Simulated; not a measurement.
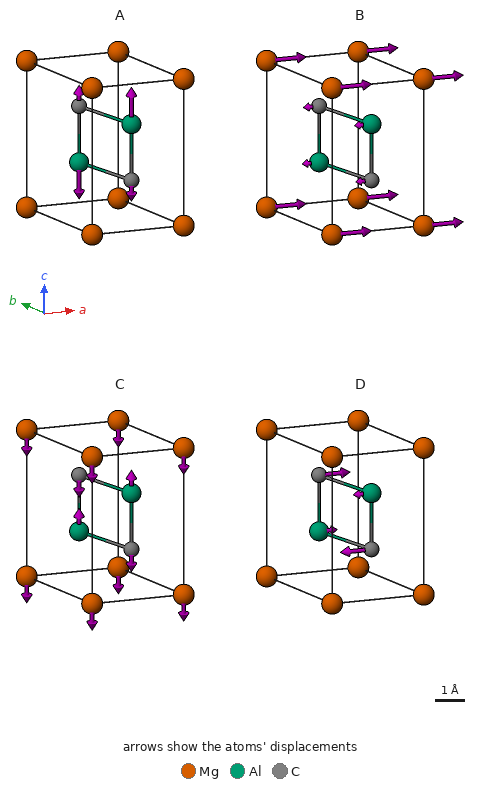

Four optical modes of a crystal of MgAl2C2 at 0.98 times its rest volume at the zone centre, in no order (one member of each degenerate set). The purple arrows are the displacements of the atoms (eigenvector over the root of the mass), of arbitrary overall length and sign. A ball-and-stick model of the cell of the calculation, seen from a free direction. Only the shorter bonds are drawn.

All numbers below come from an electronic-structure code, DFT LDA, scalar-relativistic, plane waves, PAW. Set-up: plane-wave cutoff 420 eV; k-point mesh 12 × 12 × 6; occupations fixed; no spin polarisation.

Frequencies are those without the non-analytic (LO–TO) term.

**Order them from the lowest to the highest frequency (imaginary ones first).**

B (238 cm⁻¹), A (401 cm⁻¹), C (497 cm⁻¹), D (675 cm⁻¹). B, E_u: The Mg sublattice moves against the C and Al sublattices, along a; the kinetic energy is shared as Mg 76 %, Al 16 %, C 8 %. A, A₁g: The Mg atoms stay at rest; all motion is along c; atoms of one kind move against one another, with no net shift of any sublattice; of the bonds it mainly stretches Al–C, all in phase; the kinetic energy is shared as Al 89 %, C 11 %. C, A₂u: The Mg and C sublattices move against the Al sublattice, along c; the kinetic energy is shared as Al 47 %, Mg 30 %, C 23 %. D, E_g: The Mg atoms stay at rest; all motion is along a; atoms of one kind move against one another, with no net shift of any sublattice; it stretches short Al–C bonds (1.98 Å); the kinetic energy is shared as C 71 %, Al 29 %.

Time and hardware: the LDA phonon run behind this took 4.2 min on one thread of Arm Neoverse V2, with a peak memory of 1.3 GiB. The command was `dft run input.yaml --threads 1 --pin off --max-ram 3072MiB --backend cpu --events-out ev --progress --plain --runs-dir out`. The host was shared, so the time is rough. The program was a development build.
